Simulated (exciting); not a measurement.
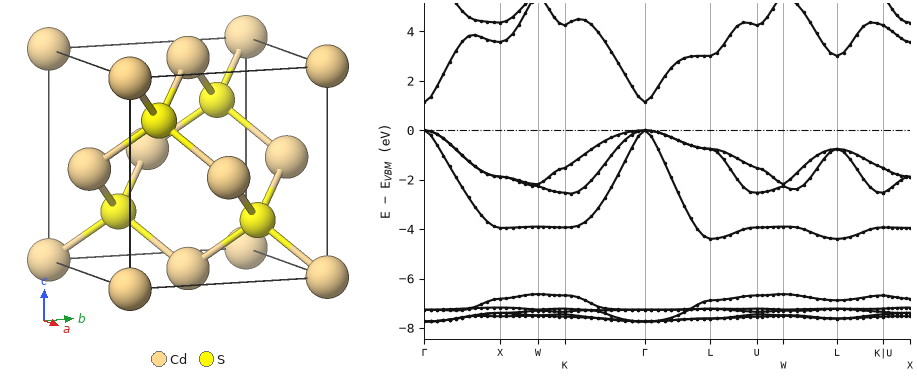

Band structure, beside the structure. Energies are counted from the top of the valence band.

The material is zincblende CdS, space group F-43m, 2 atoms in the primitive cell; cubic a = 5.833 Å.

Computed with exciting: PBE, all-electron LAPW+lo, shipped species files, valence relativity iora*, no spin polarisation, no spin-orbit coupling, 8×8×8 k mesh, Fermi-Dirac smearing of 0.05 eV.

**Metal, semiconductor or insulator, and what is the gap?**

The material is gapped. The gap along this path is 1.14 eV and direct: both edges lie at Γ.

**What are the direct gaps at Γ, K and U?**

The direct gaps are 1.14 eV at Γ, 5.78 eV at K and 5.78 eV at U.

**How many bands meet at the valence-band top?**

Three bands meet at the valence-band top at Γ: it is triply degenerate (spin aside).

LDA, GGA and most meta-GGA functionals understate gaps. The usual form of CdS is wurtzite, though both occur.

Time and hardware: the PBE band structure behind this (2 atoms in its input) took 3 min of wall time on one thread of Arm Neoverse V1. Command: `OMP_NUM_THREADS=1 exciting_smp`. The host was shared, so the time is rough.
